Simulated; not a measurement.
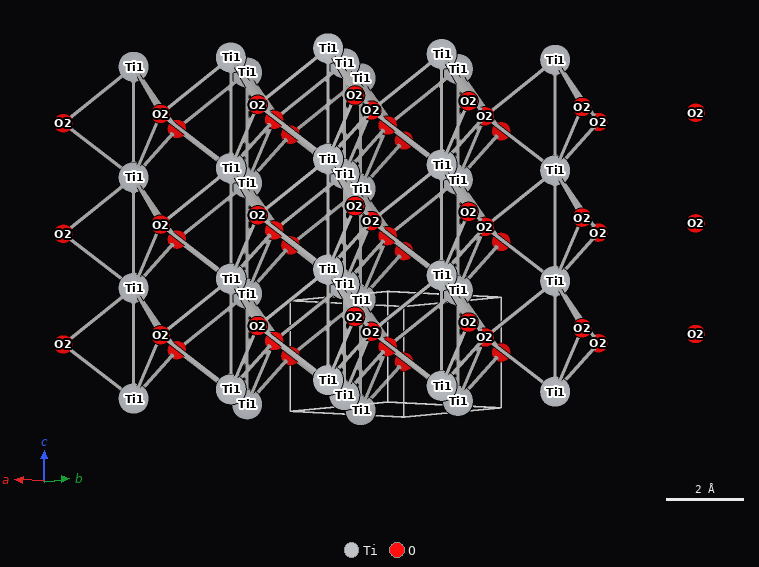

Fig. 1: The structure (ball-and-stick view of the cell of the calculation, repeated 3 × 3 × 3, seen at an oblique angle; atoms are numbered from 1 in the order of the input).

# What a change does: single-point calculation on TiO

System: TiO (P-6m2, 2 atoms in the cell).
Method of run 1: DFT PBEsol, scalar-relativistic, plane waves, PAW, no spin polarisation.

The structure derives from an entry of the Crystallography Open Database. Text and figures count atoms from 1; the logs count them from 0 in places.

Input file, run 1:
```yaml
crystal:
  lattice:
    - [3.1997258881, 0.0, 0.0]
    - [-1.599862944, 2.7710439042, 0.0]
    - [0.0, 0.0, 2.9052436173]
  atoms:
    - { symbol: Ti, position: [0.6666666667, 0.3333333333, 0.0] }
    - { symbol: O, position: [0.0, 0.0, 0.5] }
basis:
  ecutwfc: 420
kpoints:
  mp_grid: { grid: [18, 18, 16] }
hamiltonian:
  xc: pbesol
scf:
  occupations: { method: gaussian, width: 0.15 }
output:
  forces: true
  stress: true
  eigenvalues: true
  write_density: true
  write_potential: true
  elf: true
  volumetric_format: npy
```

Command:
```bash
dft run input.yaml --threads 1 --pin off --max-ram 2560MiB --backend cpu --events-out ev --progress --plain --runs-dir out
```

Hardware: 1 thread of Intel Xeon @ 2.50GHz (Skylake/Cascade Lake), 189 GiB of memory available, shared host.

Output, shortened to warnings, some set-up lines, iterations and results (run 1):
```
Basis set: ecut = 420 eV, 501 PW (Γ), exchange–correlation on 48×48×40 points (8 copies of the dense FFT grid, shifted against one another)
Symmetry: 12 space group operations
k-points: 333 of 5184 (time reversal used)
Initial density: superposition of atomic densities (neutral atoms: chi_scale 0, normalization atom), corrected by the library's trained network
[...]
SCF iter   1: F=—  HF=-3036.219106 eV  |F-HF|=—  |Δ(HF+E_count)|=         —  Δρ=2.26e-2  dr2=1.06e-1  ethr=1.77e-3  ⟨swp⟩=4.3  Hψ=18355  notcnv=0
SCF iter   2: F=—  HF=-3036.192484 eV  |F-HF|=—  |Δ(HF+E_count)|=   2.66e-2  Δρ=8.59e-3  dr2=2.04e-2  ethr=5.87e-4  ⟨swp⟩=2.0  Hψ=8267  notcnv=0
SCF iter   3: F=—  HF=-3036.187147 eV  |F-HF|=—  |Δ(HF+E_count)|=   5.34e-3  Δρ=1.37e-3  dr2=3.49e-4  ethr=1.13e-4  ⟨swp⟩=2.1  Hψ=5756  notcnv=0
SCF iter   4: F=—  HF=-3036.187121 eV  |F-HF|=—  |Δ(HF+E_count)|=   2.58e-5  Δρ=4.67e-4  dr2=3.37e-5  ethr=1.94e-6  ⟨swp⟩=2.1  Hψ=5837  notcnv=0
SCF iter   5: F=—  HF=-3036.187074 eV  |F-HF|=—  |Δ(HF+E_count)|=   4.73e-5  Δρ=5.88e-5  dr2=4.03e-7  ethr=1.87e-7  ⟨swp⟩=2.2  Hψ=6317  notcnv=0
SCF iter   6: F=-3036.187074 eV  HF=-3036.187074 eV  |F-HF|=3.16e-9  |Δ(HF+E_count)|=   5.21e-7  Δρ=8.56e-6  dr2=9.70e-9  ethr=5.56e-10  ⟨swp⟩=8.0  Hψ=26933  notcnv=0
SCF 1 converged in 6 iterations: F = -3036.187074 eV  dr2 = 9.70e-9
SCF converged after 6 iterations
Free energy (F): -3036.187074 eV
Harris-Foulkes:  -3036.187074 eV  (|F-HF|=3.16e-9)
Internal energy: -3036.183694 eV  (E = F + TS)
E sigma→0 (E₀):  -3036.185384 eV
Entropy (-TS):   -0.003380 eV (-1.690 meV/atom)
Fermi energy:    11.950606 eV
--- Per-component energies (eV) ---
  E_band       = -179.171937
  E_kinetic    = 438.797136
  E_local      = -1126.252543  (includes V_loc(G=0)·N_el)
  E_nonlocal   = 57.849713
  E_hartree    = 433.442174
  E_xc         = -167.264103
  E_vxc        = -212.004983  (∫ρ·V_xc dr)
  E_paw        = -1173.651166  (= ΣΔE_a)
  E_vpaw       = -204.450858  (= ΣTr[D̂ρ^β])
  E_aug_tail   = 0.002411  (compensation charges beyond the density's cutoff)
  E_ewald      = -1499.281989
  E_core_change = 0.174672  (= ΣΔE_core)
  E_smearing   = -0.003380  (= −TS)
  E_closure    = 0.000000  (closes the sum)
  Σ components = -3036.187074   (vs F -3036.187074, Δ=0.00e0)
--- Forces (eV/Å), atoms counted from 1 ---
  atom   1  Ti    -0.00000000     0.00000000     0.00000000
  atom   2  O     -0.00000000     0.00000000    -0.00000000
  max |Σ_I F_I| component: 1.23e-16 eV/Å
--- Stress (GPa, compression-positive) ---
      -44.571236       0.000000      -0.000000
       -0.000000     -44.571236      -0.000000
       -0.000000      -0.000000     -27.344214
  P = ⅓ Tr σ = -38.8289 GPa (-388.289 kbar)
```

The input of run 2 differs as follows (lines with − go, lines with + come):
```diff
+  hubbard: { sites: [{ species: Ti, l: d, u_eff: 5.0 }], double_counting: fll }
-  write_density: true
-  write_potential: true
-  elf: true
-  volumetric_format: npy
```

Predict how the results change.

The total energies belong to different models, so their difference says nothing on which is more stable or more accurate. The pressure goes from −38.83 to −24.17 GPa. The SCF takes 10 iterations against 6. On the same kind of shared host run 2 took about 2 times as long. The two runs start from different initial densities, which also moves the count.

Output, shortened to warnings, some set-up lines, iterations and results (run 2):
```
Basis set: ecut = 420 eV, 501 PW (Γ), exchange–correlation on 48×48×40 points (8 copies of the dense FFT grid, shifted against one another)
Symmetry: 12 space group operations
k-points: 333 of 5184 (time reversal used)
Initial density: superposition of atomic densities (chi_scale 0.1, normalization cell, long waves kept (reshape's long-wave potential 0.00 eV rms))
[...]
SCF iter   1: F=—  HF=-3031.572427 eV  |F-HF|=—  |Δ(HF+E_count)|=         —  Δρ=1.03e-1  dr2=2.23e0  ethr=3.10e-3  ⟨swp⟩=4.5  Hψ=18502  notcnv=0
SCF iter   2: F=—  HF=-3031.572650 eV  |F-HF|=—  |Δ(HF+E_count)|=   2.23e-4  Δρ=3.52e-2  dr2=1.71e-1  ethr=3.10e-3  ⟨swp⟩=2.0  Hψ=9993  notcnv=0
SCF iter   3: F=—  HF=-3031.734741 eV  |F-HF|=—  |Δ(HF+E_count)|=   1.62e-1  Δρ=2.55e-2  dr2=8.90e-2  ethr=9.53e-4  ⟨swp⟩=2.2  Hψ=9420  notcnv=0
SCF iter   4: F=—  HF=-3031.923331 eV  |F-HF|=—  |Δ(HF+E_count)|=   1.89e-1  Δρ=1.24e-2  dr2=1.38e-2  ethr=4.94e-4  ⟨swp⟩=2.1  Hψ=8190  notcnv=0
SCF iter   5: F=—  HF=-3032.043449 eV  |F-HF|=—  |Δ(HF+E_count)|=   1.20e-1  Δρ=2.07e-2  dr2=8.48e-2  ethr=7.65e-5  ⟨swp⟩=2.0  Hψ=9666  notcnv=0
SCF iter   6: F=—  HF=-3032.048797 eV  |F-HF|=—  |Δ(HF+E_count)|=   5.35e-3  Δρ=2.39e-3  dr2=7.26e-4  ethr=7.65e-5  ⟨swp⟩=2.0  Hψ=10236  notcnv=0
SCF iter   7: F=—  HF=-3032.049219 eV  |F-HF|=—  |Δ(HF+E_count)|=   4.22e-4  Δρ=9.69e-4  dr2=2.20e-4  ethr=4.03e-6  ⟨swp⟩=2.0  Hψ=8041  notcnv=0
SCF iter   8: F=—  HF=-3032.049185 eV  |F-HF|=—  |Δ(HF+E_count)|=   3.46e-5  Δρ=1.77e-4  dr2=9.00e-6  ethr=1.22e-6  ⟨swp⟩=2.3  Hψ=5356  notcnv=0
SCF iter   9: F=—  HF=-3032.049184 eV  |F-HF|=—  |Δ(HF+E_count)|=   1.81e-7  Δρ=1.18e-5  dr2=3.81e-8  ethr=5.56e-10  ⟨swp⟩=3.3  Hψ=19053  notcnv=0
SCF iter  10: F=-3032.049184 eV  HF=-3032.049184 eV  |F-HF|=4.21e-10  |Δ(HF+E_count)|=   2.66e-8  Δρ=1.99e-6  dr2=8.52e-10  ethr=2.12e-10  ⟨swp⟩=2.0  Hψ=14537  notcnv=0
SCF 1 converged in 10 iterations: F = -3032.049184 eV  dr2 = 8.52e-10
SCF converged after 10 iterations
Free energy (F): -3032.049184 eV
Harris-Foulkes:  -3032.049184 eV  (|F-HF|=4.21e-10)
Internal energy: -3032.047263 eV  (E = F + TS)
E sigma→0 (E₀):  -3032.048224 eV
Entropy (-TS):   -0.001922 eV (-0.961 meV/atom)
Fermi energy:    12.448832 eV
--- Per-component energies (eV) ---
  E_band       = -175.016650
  E_kinetic    = 440.792434
  E_local      = -1130.260145  (includes V_loc(G=0)·N_el)
  E_nonlocal   = 58.446924
  E_hartree    = 436.813330
  E_xc         = -167.718032
  E_vxc        = -212.575320  (∫ρ·V_xc dr)
  E_hubbard    = 2.918798  (on-site DFT+U / exact-exchange correction)
  E_vhub       = -0.521522  (the Hubbard potential's part of the band-sum identity)
  E_paw        = -1173.935688  (= ΣΔE_a)
  E_vpaw       = -204.527840  (= ΣTr[D̂ρ^β])
  E_aug_tail   = 0.002432  (compensation charges beyond the density's cutoff)
  E_ewald      = -1499.281989
  E_core_change = 0.174672  (= ΣΔE_core)
  E_smearing   = -0.001922  (= −TS)
  E_closure    = 0.000000  (closes the sum)
  Σ components = -3032.049184   (vs F -3032.049184, Δ=0.00e0)
--- Forces (eV/Å), atoms counted from 1 ---
  atom   1  Ti    -0.00000000     0.00000000     0.00000000
  atom   2  O     -0.00000000     0.00000000    -0.00000000
  max |Σ_I F_I| component: 1.20e-16 eV/Å
--- Stress (GPa, compression-positive) ---
      -23.287409      -0.000000      -0.000000
       -0.000000     -23.287409      -0.000000
       -0.000000      -0.000000     -25.936325
  P = ⅓ Tr σ = -24.1704 GPa (-241.704 kbar)
Occupation matrices written to [file]
```

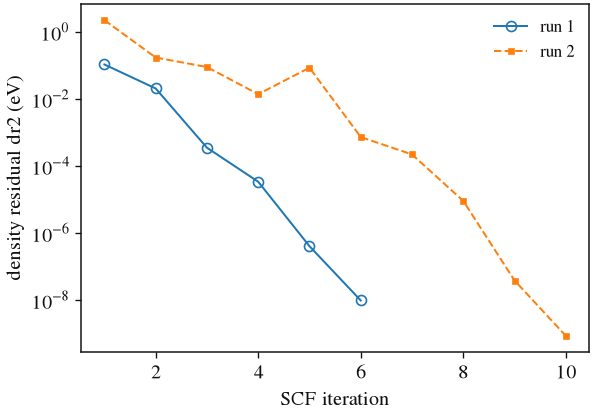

Fig. 2: Convergence of the two runs: density residual dr2 against the SCF iteration. Run 1 takes 6 iterations in all, and run 2 takes 10.

The two runs side by side:

| quantity | run 1 | run 2 |
| --- | --- | --- |
| outcome | converged | converged |
| free energy per atom (eV) | −1518.0935 | −1516.0246 |
| energy per atom, smearing taken to zero (eV) | −1518.0927 | −1516.0241 |
| gap on the mesh (eV) | 0.00 | 0.00 |
| pressure (GPa) | −38.83 | −24.17 |
| largest force (eV/Å) | 0.000 | 0.000 |
| SCF iterations | 6 | 10 |
| irreducible k-points | 333 | 333 |
| plane waves at Γ | 501 | 501 |
| wall time (shared host) | 23 s | 47 s |

For run 1: The cell is under a tension of 39 GPa at this level, so it is not at its volume of zero pressure. For run 2: The cell is under a tension of 24 GPa at this level, so it is not at its volume of zero pressure.
